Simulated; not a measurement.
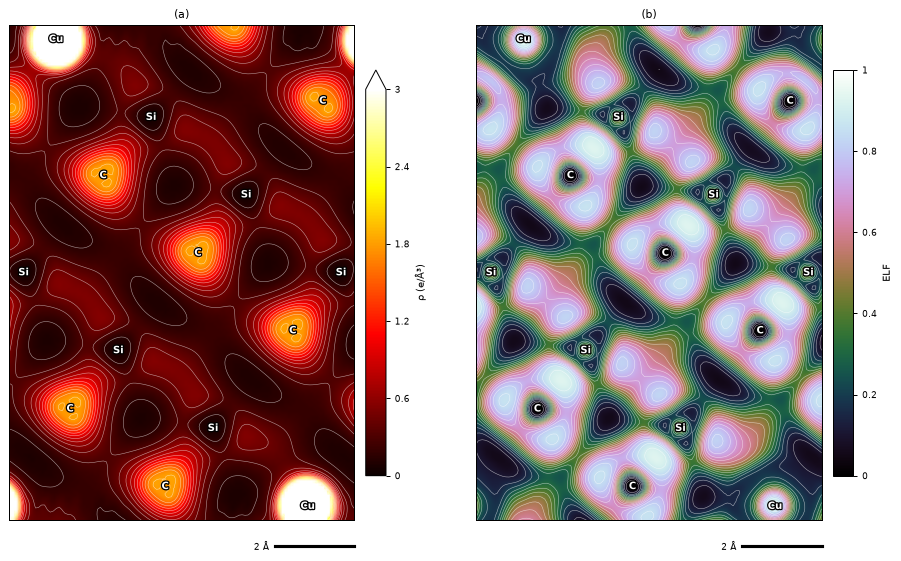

*CuSi$_{23}$C$_{24}$ (cell with a defect). (a) valence charge density (pseudo); (b) electron localisation function on the (101̄) plane of the calculation cell.*

Spin-polarised.

Level of theory: DFT PBE, scalar-relativistic, plane waves, PAW.

### Describe what can be read from this map.

- The section cuts through Cu, Si and C sites.
- Atoms just off the plane (Si, 0.9 Å away and C, 0.9 Å away) can leave unmarked features too.
- Si–C (1.91 Å): the density is about 0.86 e/Å³ at the midpoint; the ELF peaks at about 0.95 between the atoms; a covalent bond.
- Between the atoms the lowest density in this plane is 0.08 e/Å³.
- The features right at Cu lie inside the PAW spheres, where the map follows smoothed inner orbitals and isn't to be read closely.

Timing: the PBE relaxation behind this (48 atoms in its input) took 63 s of wall time on 4 threads of AMD EPYC 9R14 (Zen 4), with a peak memory of 1.8 GiB. The host was shared with other jobs. The program was a development build.
